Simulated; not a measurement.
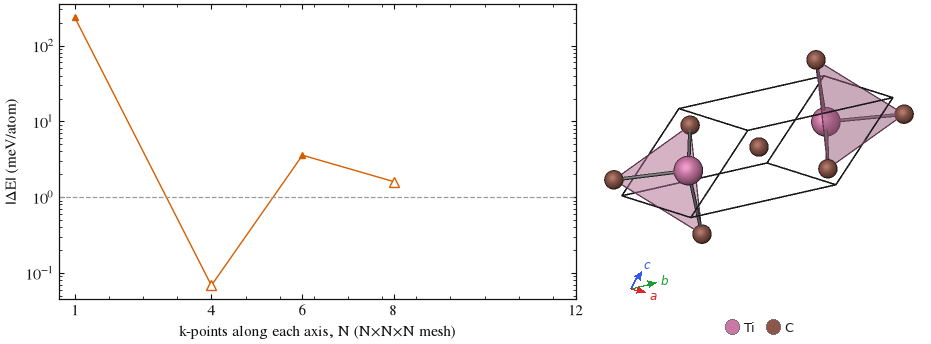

Beside the plot: the structure.

Convergence test: the k-point mesh is varied and all else is held.
The run: Ti$_{2}$C (P1, 3 atoms in the cell), by the program, DFT r2SCAN, scalar-relativistic, plane waves, PAW; cutoff 500 eV, Gaussian smearing of 0.1 eV.
ΔE is the free energy less its value at the densest setting, 12×12×12.
Dashed lines or grey bands mark the tolerance: 1 meV/atom.
On logarithmic panels, open markers lie below the reference value and filled ones above.
The atoms sit off their equilibrium sites.

What is enough for the free energy to 1 meV/atom?

The free energy at the last setting but one, 8×8×8, is still more than 1 meV/atom from the densest setting's value, so the scan doesn't show it converged. The closer agreement at 4×4×4 is by chance. It is off by 230 meV/atom at 1×1×1, 3.6 meV/atom at 6×6×6 and 1.6 meV/atom at 8×8×8. The system is metallic at this level, and the Fermi surface makes the k-point sum converge slowly and unevenly.

Cost: 5 timed runs behind this (r2SCAN single point; inputs of 3 atoms) took 5.4 s to 1.8 min of wall time each (median 17 s), on one thread of Arm Neoverse V1. The hosts were shared with other jobs. The program was a development build.
